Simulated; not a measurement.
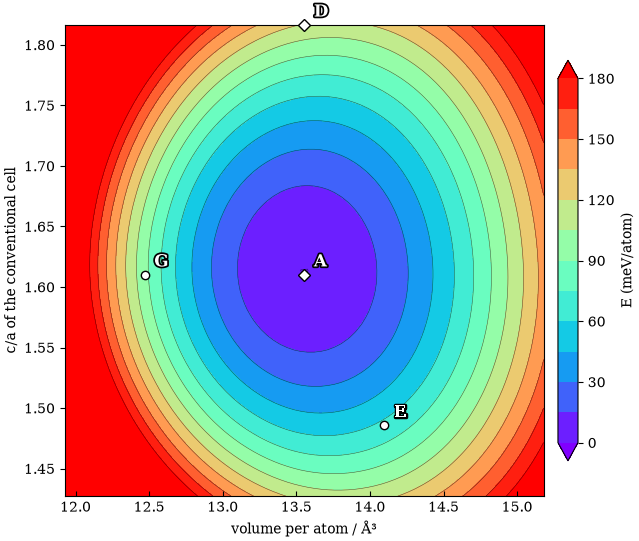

Rh (P6_3/mmc, No. 194; 2 atoms in the cell). The energy is mapped over volume and the cell's shape. First axis: volume per atom. Second axis: c/a of the conventional cell. Nothing is relaxed (symmetry fixes all fractional coordinates). Grid: 7 × 7 points. Points are written as (first, second). Energies are in meV/atom, from the lowest grid point. Level of theory: DFT PBEsol, scalar-relativistic, plane waves, PAW. Settings: cutoff 420 eV, k-mesh 21×21×12 in the order of the run's cell vectors, gaussian smearing 0.15 eV, no spin polarisation.

The picture shows filled contours, one colour for all values above the top of the scale, lettered points. Between grid points the surface is interpolated.

Q: Rank the lettered points by energy, lowest first.

A: A (0 meV/atom), E (64 meV/atom), G (95 meV/atom), D (119 meV/atom).

Q: What kind of point is each of A, E, G: minimum, saddle, maximum or slope?

A: A: minimum; E: on a slope; G: on a slope. (In these two coordinates alone; a stationary point may lie a little off the grid point.)

PAW datasets: the set soft_1.

Timing: the run behind this (2 atoms in its input) needed 13 min (wall time) on one thread of Arm Neoverse N1. The command was `dft run input.yaml --threads 1 --pin off --max-ram 2048MiB --backend cpu --events-out ev --progress --plain --runs-dir out`. The host was shared, and the program was a development build.
